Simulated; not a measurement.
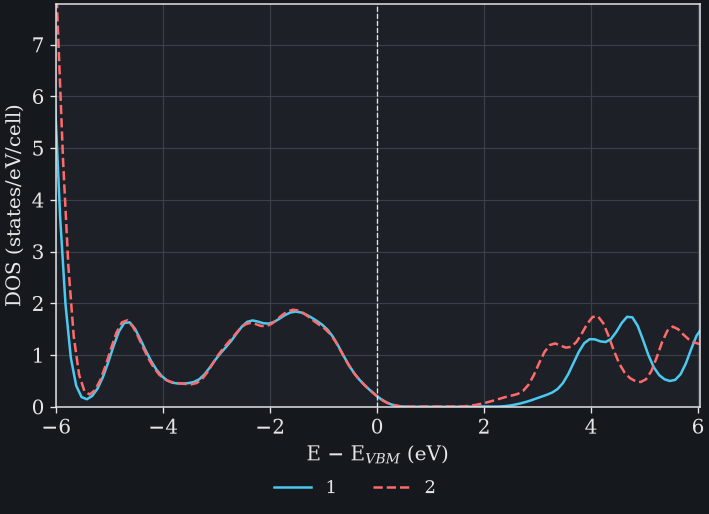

Total densities of states of zincblende ZnSe, space group F-43m, 2 atoms in the primitive cell (cubic a = 5.668 Å), by two methods on the same cell. The DOS curves are built from the levels of the k mesh with Gaussians 0.55 eV wide, which also blur the band edges; ripples of that width can come from the mesh. Each is counted from its own valence-band top.

Q: Which curve is which? The methods: rPW86-PBE+rVV10, r2SCAN (LAPW).

A: 1 is r2SCAN (LAPW); 2 is rPW86-PBE+rVV10. r2SCAN (LAPW) gives a gap of 1.87 eV and rPW86-PBE+rVV10 gives a gap of 1.03 eV.

Settings. r2SCAN (LAPW): all-electron LAPW, no spin polarisation, no spin-orbit coupling, 8×8×8 k mesh, Fermi-Dirac smearing of 0.05 eV. rPW86-PBE+rVV10: rPW86-PBE+rVV10, built-in PAW, no spin polarisation, no spin-orbit coupling, 8×8×8 k mesh, 420 eV cutoff, Methfessel-Paxton smearing of 0.15 eV.

Gaps are the smallest over all k points computed. The two runs differ in basis as well. Spin-orbit coupling is left out, which matters for Se. LDA, GGA and most meta-GGA functionals understate gaps. rPW86-PBE+rVV10: the PAW data sets were made with another functional.

Of two timed runs behind this (inputs of 2 atoms), the shorter took 4.4 s of wall time and the longer 41 s, on 1 to 2 threads of Arm Neoverse V1 or Intel Xeon at 2.5 GHz (Skylake/Cascade Lake). Among them: r2SCAN band structure, 41 s on one thread. The hosts were shared with other jobs. The program was a development build.
